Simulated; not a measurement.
TbSb

```
Tb Sb
1.0
     6.17000    0.00000    0.00000
     0.00000    6.17000    0.00000
     0.00000    0.00000    6.17000
Tb Sb
4 4
Cartesian
  3.0850 0.0000 0.0000
  0.0000 3.0850 0.0000
  0.0000 0.0000 3.0850
  3.0850 3.0850 3.0850
  0.0000 0.0000 0.0000
  3.0850 3.0850 0.0000
  3.0850 0.0000 3.0850
  0.0000 3.0850 3.0850
```

Space group Fm-3m; the SCF solution may not be the lowest one; no Hubbard U on the f states and no spin–orbit coupling; the program warned that an open shell was started evenly filled; spin-polarised.

Method: Kohn-Sham DFT of a periodic cell, PBEsol, built-in PAW.

In a PAW calculation such maps are meaningful between the atoms, not at the nuclei.

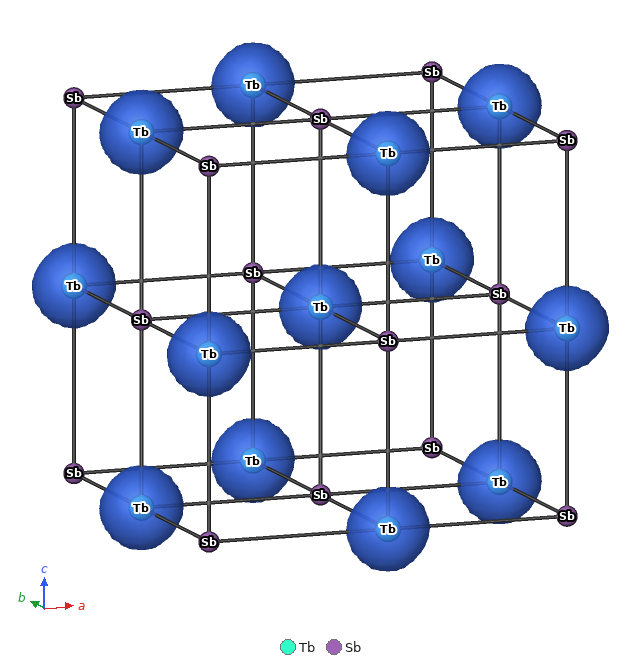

Figure 1. Isosurfaces of the magnetisation density (up minus down) at +1 (blue) and −1 e/Å³ (red), seen slightly off an axis. Sticks mark near contacts.

**Which atoms carry the moments, and with what signs?**

The spin density sits on Tb: +5.9 μB (×4) in one cell of 8 atoms: parallel moments, as they must be, since the calculation's own cell holds one magnetic site. The cell of the calculation (2 atoms) carries 5.9 μB of net spin moment. Only one sign reaches the isovalue.

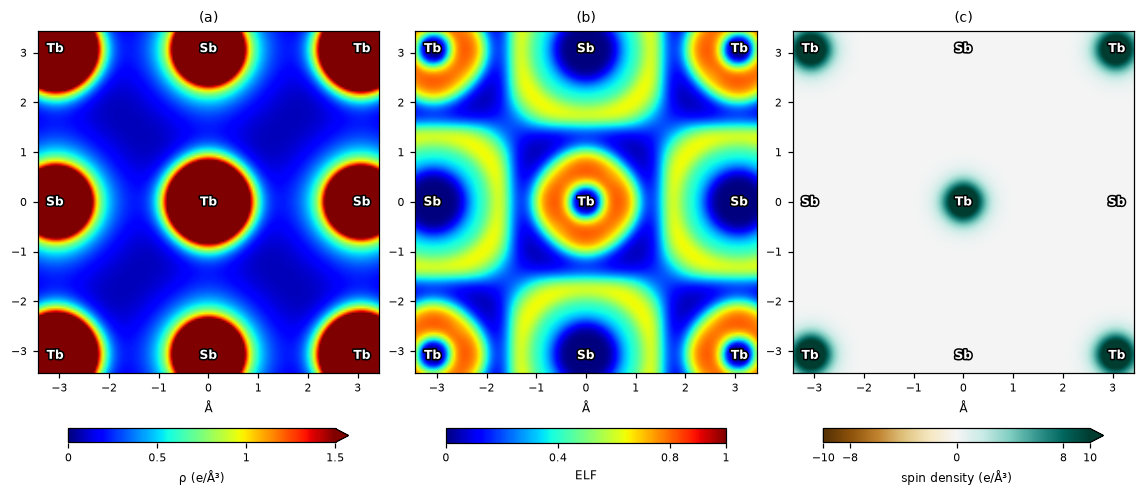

Figure 2. (a) valence electron density; (b) ELF; (c) spin density (up minus down) on the (010) plane of the conventional cell.

**Read the bonding off the picture.**

The section cuts through Tb and Sb sites. Tb–Sb (3.08 Å): ρ at the midpoint is about 0.23 e/Å³; the ELF peaks at about 0.60 in the valence shell of Sb, 1.3 Å from its nucleus, and drops to about 0.20 between the two atoms: no localised pair shows between them. Between the atoms the lowest density in this plane is 0.08 e/Å³. The features right at Tb lie inside the PAW spheres, where the map follows smoothed inner orbitals and isn't to be read closely.

The PBEsol single point behind this (2 atoms in its input) took 8.1 s of wall time on 2 threads of Arm Neoverse V2, with a peak memory of 0.39 GiB. The command was `dft run input.yaml --threads 2 --pin off --max-ram 5632MiB --backend cpu --events-out ev --progress --plain --runs-dir out`. The host was shared, and the program was a development build.
